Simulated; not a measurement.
A series of calculations on ScPt$_{3}$

**1. Vibrations**

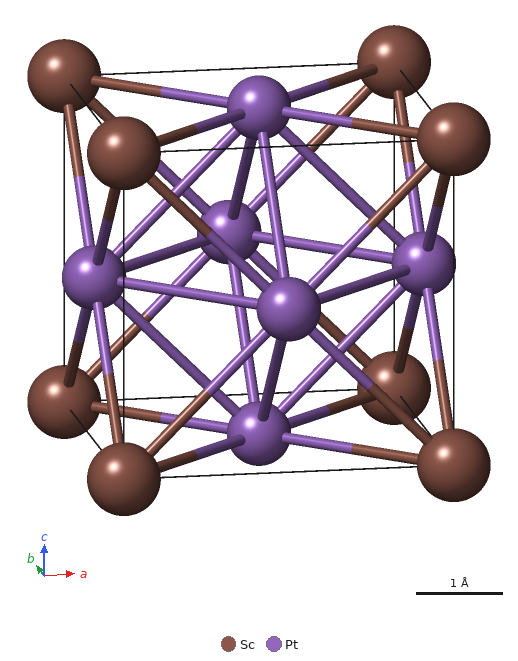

Lattice vibrations of crystalline ScPt3, space group Pm-3m (No. 221), at the zone centre. Style: ball-and-stick. Shown: the cell of the calculation, slightly off an axis.

The calculation used DFT LDA, scalar-relativistic, plane waves, PAW.

Input
```yaml
crystal:
  lattice:
    - [3.9240795506, 0.0, 0.0]
    - [0.0, 3.9240795506, 0.0]
    - [0.0, 0.0, 3.9240795506]
  atoms:
    - { symbol: Sc, position: [0.0, 0.0, 0.0] }
    - { symbol: Pt, position: [0.0, 0.5, 0.5] }
    - { symbol: Pt, position: [0.5, 0.0, 0.5] }
    - { symbol: Pt, position: [0.5, 0.5, 0.0] }
basis:
  ecutwfc: 420
kpoints:
  mp_grid: { grid: [10, 10, 10] }
hamiltonian:
  xc: lda
scf:
  occupations: { method: fermi_dirac, width: 0.15 }
output:
  eigenvalues: true
phonons:
  method: dfpt
  eigenvectors: true
```

Command:
```bash
dft run input.yaml --threads 1 --pin off --max-ram 3072MiB --backend cpu --events-out ev --progress --plain --runs-dir out
```

The frequencies depend somewhat on the k-mesh and the smearing.

> Give the spectrum at this point.

The calculation's cell holds 4 atoms, so there are 9 optical modes, in 3 levels. The optical modes span T₂u + 2T₁u. No level is unstable.

| level | symmetry | frequency (cm⁻¹) | activity |
| --- | --- | --- | --- |
| 1 | T₂u | 128 | silent |
| 2 | T₁u | 166 | infrared-active |
| 3 | T₁u | 238 | infrared-active |

The crystal is a metal, so free carriers screen the infrared response.

The displacement patterns (one member of each degenerate set):

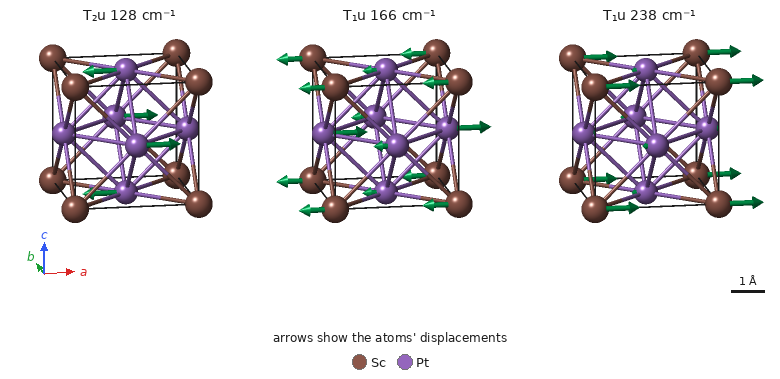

**2. Vibrations**

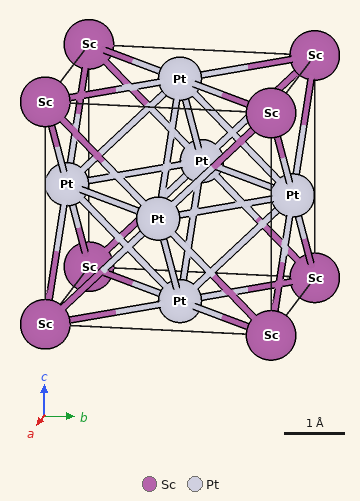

Lattice vibrations of solid ScPt3 at 0.98 times its rest volume, at the zone centre. The picture is a ball-and-stick view of the cell of the calculation, seen slightly off an axis.

Method: DFT LDA, scalar-relativistic, plane waves, PAW.

Input file:
```yaml
crystal:
  lattice:
    - [3.8977426527, 0.0, 0.0]
    - [0.0, 3.8977426527, 0.0]
    - [0.0, 0.0, 3.8977426527]
  atoms:
    - { symbol: Sc, position: [0.0, 0.0, 0.0] }
    - { symbol: Pt, position: [0.0, 0.5, 0.5] }
    - { symbol: Pt, position: [0.5, 0.0, 0.5] }
    - { symbol: Pt, position: [0.5, 0.5, 0.0] }
basis:
  ecutwfc: 420
kpoints:
  mp_grid: { grid: [10, 10, 10] }
hamiltonian:
  xc: lda
scf:
  occupations: { method: fermi_dirac, width: 0.15 }
output:
  eigenvalues: true
phonons:
  method: dfpt
  eigenvectors: true
```

Command:
```bash
dft run input.yaml --threads 1 --pin off --max-ram 3072MiB --backend cpu --events-out ev --progress --plain --runs-dir out
```

The frequencies depend somewhat on the k-mesh and the smearing.

Question: Which optical modes does it have, at what frequencies, and is it stable there?

Answer: The calculation's cell holds 4 atoms, so there are 9 optical modes, in 3 levels. The optical modes span T₂u + 2T₁u. No level is unstable.

```csv
level,symmetry,frequency (cm⁻¹),activity
1,T₂u,134,silent
2,T₁u,175,infrared-active
3,T₁u,249,infrared-active
```

The crystal is a metal, so free carriers screen the infrared response.

The modes drawn as arrows (one member of each degenerate set):

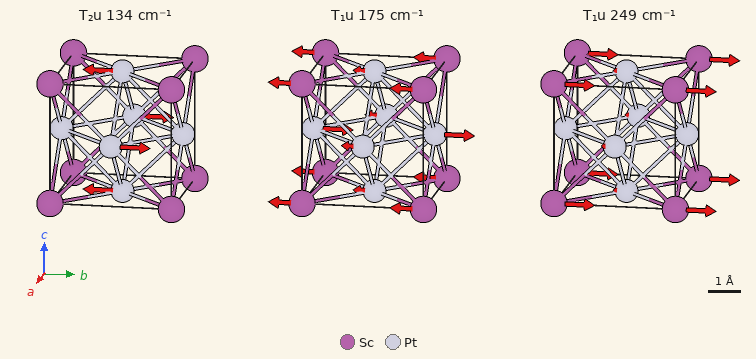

**3. Softest mode**

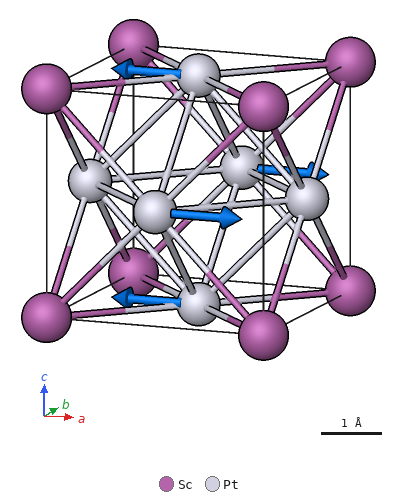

The lowest optical mode of crystalline ScPt$_{3}$ at 1.02 times its rest volume, space group Pm-3m (No. 221), at the zone centre. The blue arrows are the displacements of the atoms (eigenvector over the root of the mass), of arbitrary overall length and sign. A ball-and-stick model of the cell of the calculation, seen slightly off an axis.

Method: DFT LDA, scalar-relativistic, plane waves, PAW. (plane-wave cutoff 420 eV; k-point mesh 10 × 10 × 10; occupations fermi dirac; smearing width 0.15 eV; no spin polarisation)

The frequencies depend somewhat on the k-mesh and the smearing.

Is the structure stable against all modes at this point?

Yes: this softest mode has a real frequency, and so have all others here. That speaks for this wave vector alone: the rest of the zone wasn't checked in this run. This is the T₂u mode (triply degenerate; one member of the set is drawn) at 122 cm⁻¹, the lowest optical level, silent by symmetry (neither infrared- nor Raman-active). The Sc atoms stay at rest; all motion is along a; atoms of one kind move against one another, with no net shift of their sublattice.

Run times: 3 timed runs behind this (LDA phonon) needed 3.7 to 4 min of wall time each, on one thread of Arm Neoverse V1. The hosts were shared, and the program was a development build.
